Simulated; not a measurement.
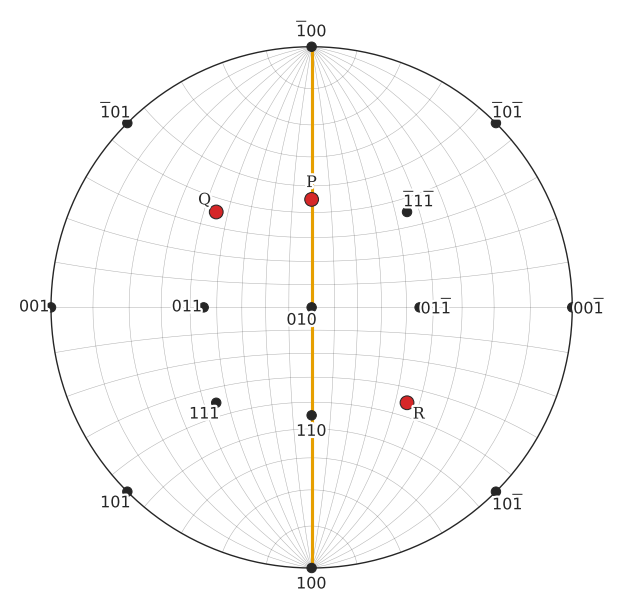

Crystal: Ca2H6Os, the geometry relaxed with DFT PBE, scalar-relativistic, plane waves, PAW. Stereographic projection of plane normals (upper hemisphere) centred on (0 1 0). Symmetry computed with spglib at a tolerance of 0.002 Å; standard conventional cell.

a = 7.244 Å, b = 7.244 Å, c = 7.244 Å, α = 90.00°, β = 90.00°, γ = 90.00°.

Index the poles marked P, Q, R.

P is (−1 1 0), 45.0° from the centre; Q is (−1 1 1), 54.7° from the centre; R is (1 1 −1), 54.7° from the centre.

Which zone does the coloured great circle trace?

The zone [0 0 1]: its poles satisfy l = 0.

What is the angle between the normals of (1 1 0) and (−1 0 −1), and what are their d_hkl = 1/|g|?

120.0°; d = 5.122 Å and 5.122 Å.

Run time: the PBE cell relaxation behind this (9 atoms in its input) took 24 s of wall time on one thread of Arm Neoverse N1. The host was shared, and the program was a development build.
